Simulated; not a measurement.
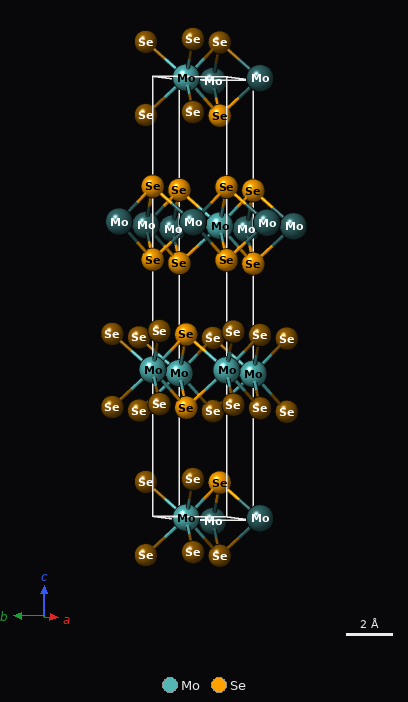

The structure as given in the input (ball-and-stick view of the cell 3 times as large as that of the calculation, set on its symmetry axes, seen at an oblique angle; neighbours outside the cell are drawn fainter).

# MoSe$_{2}$: single-point calculation (part 1 of 3)

MoSe$_{2}$ (R3m, 3 atoms in the cell), computed with DFT PBEsol, scalar-relativistic, plane waves, PAW, spin-polarised.

The structure derives from an entry of the Crystallography Open Database. It belongs to a series of runs on one base structure; here: random orbitals: random, high filling.

## Log
```
Warning: crystal.symmetry: narrowed to the stabiliser of the occupation matrices — unitary ops 6 → 1; lowered by the specified shell (site 0, l: d); largest admitted image defect 4.4e-16, smallest excluded 2.9e-1 — at a splitting's scale: the group the occupation matrices' own texture admits
basis.fft_grid_basis auto: the FFT boxes are laid along the combinations [[1, -1, 0], [0, 1, 0], [0, -1, 1]] of the cell's own vectors, 3.292, 6.738 and 3.292 Å long. The dense box has 24×48×24 points. Along the cell's own vectors, as sized, it would have 48×48×48, 4.00 times as many. Of the 6 symmetry operations that the crystal satisfies within crystal.symmetry.tolerance (time reversal apart; of a slab, those that keep its plane) the dense box along the cell's own vectors carries 6, and the one as laid loses 4 of those. basis.fft_grid_basis: typed keeps the cell's own vectors: state it where this run's energies or levels are differenced outside the engine with another run's, or held beside a run that keeps those vectors. Those combinations have planes normal to reciprocal vector 3, as the cell's own vectors have. Each planar average written beside output.write_density, output.write_potential has a row for each plane of the box: 24. The volumetric files lie along those combinations, not along the cell's own vectors: a cube or XSF file states them, and fields.json those of NumPy files.
Mo: projections on atomic orbitals take those of the free atom [Ar 3d10] 4s2 4p6 4d5 5s1, of charge +0.00 (hamiltonian.pseudopotentials.projection_atoms); the dataset's partial waves leave at most 6.0e-6 of an orbital's norm unspanned inside its sphere
Se: projections on atomic orbitals take those of the free atom [Ar] 3d10 4s2 4p4, of charge +0.00 (hamiltonian.pseudopotentials.projection_atoms); the dataset's partial waves leave at most 2.3e-6 of an orbital's norm unspanned inside its sphere
Engine: dft, x86_64-unknown-linux-gnu
Pseudopotentials: kind: paw
Pseudopotential: Mo, paw, valence charge 14, recommended cutoff 420 eV (normal), Mo.paw
Pseudopotential: Se, paw, valence charge 16, recommended cutoff 420 eV (normal), Se.paw
Functional definition: PBEsol
  exchange = pbesol_x
  correlation = pbesol_c
Crystal: 3 atoms, lattice volume = 60.667 Å³
Basis set: ecut = 420 eV, 1209 PW (Γ), FFT grids on a1−a2, a2, −a2+a3, exchange–correlation on 48×96×48 points (8 copies of the dense FFT grid, shifted against one another)
Bands: 29, of which v1, the nominal top of the filled ones, is band 23 counted from 1 (22 counted from 0)
Symmetry: 1 space group operations
k-points: 172 of 343 (time reversal used)
Non-local potential: Mo, projectors of the file, l = 0: 3, l = 1: 2, l = 2: 2, l = 3: 1
Non-local potential: Se, projectors of the file, l = 0: 2, l = 1: 2, l = 2: 3, l = 3: 1
PAW form: soft (Blöchl's): semilocal exchange-correlation on the pseudo side does not see the compensation charge
PAW frozen core: Mo, regenerated for the run's functional, and the local potential with it (the file was generated under x = pbe(κ = 0.804, μ = 0.2195149727645171), c = pbe(β = 0.06672455060314922))
PAW frozen core: Se, regenerated for the run's functional, and the local potential with it (the file was generated under x = pbe(κ = 0.804, μ = 0.2195149727645171), c = pbe(β = 0.06672455060314922))
PAW one-centre angular grid: Mo, 590 points (default); XC on 64 Gauss nodes
PAW one-centre angular grid: Se, 590 points (default); XC on 64 Gauss nodes
Initial density: superposition of atomic densities (chi_scale 0.1, normalization cell)
Starting moments: Σ|m| = 2 μB on 1 of 3 sites
Initial wavefunctions: pseudopotential atomic-orbital guess
Functional: x = pbesol(κ = 0.804, μ = 0.12345679012345678), c = pbesol(β = 0.046)
```

The run behind this (3 atoms in its input) took 76 s (wall time) on 2 threads of Intel Xeon 6975P-C (Granite Rapids), with a peak memory of 0.99 GiB. Command: `dft run input.yaml --threads 2 --pin off --max-ram 3072MiB --backend cpu --events-out ev --progress --plain --runs-dir out`. The host was shared, so the time is rough. The program was a development build.
